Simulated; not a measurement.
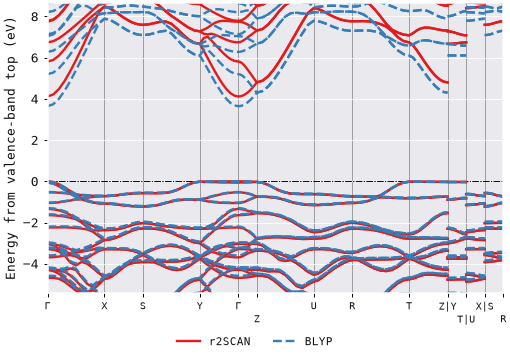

Band structures of Al$_{2}$O$_{3}$, space group Pnnm (No. 58), 10 atoms in the cell (a = 4.61 Å, b = 9.56 Å, c = 3.12 Å, α = 90.00°, β = 90.00°, γ = 90.00°), by two methods on the same cell. Each is counted from its own valence-band top.

How do the methods compare?

r2SCAN gives a gap of 4.12 eV along the path and BLYP gives a gap of 3.64 eV along the path. Over the top 3 filled bands the two differ by 0.01 eV on average.

Settings. r2SCAN: built-in PAW, no spin polarisation, no spin-orbit coupling, 6×3×9 k mesh, 500 eV cutoff, Fermi-Dirac smearing of 0.05 eV. BLYP: built-in PAW, no spin polarisation, no spin-orbit coupling, 5×3×7 k mesh, 420 eV cutoff, Fermi-Dirac smearing of 0.05 eV.

In reduced coordinates of the cell that was run, X is (0, 0, 0.5), S is (0.5, 0, 0.5), Y is (0.5, 0, 0), Z is (0, 0.5, 0), U is (0, 0.5, 0.5), R is (0.5, 0.5, 0.5) and T is (0.5, 0.5, 0). The cell is at 1 GPa in BLYP and −4 GPa in r2SCAN. The PAW data sets were made with another functional. LDA, GGA and most meta-GGA functionals understate gaps. The usual form of Al2O3 is corundum.

Wall times with 10 atoms in the input: BLYP band structure, 8.5 s on 4 threads of Arm Neoverse V2; r2SCAN band structure, 51 s on 4 threads of AMD EPYC 7571. Each time covers all that its run computed. The hosts were shared with other jobs. The program was a development build.
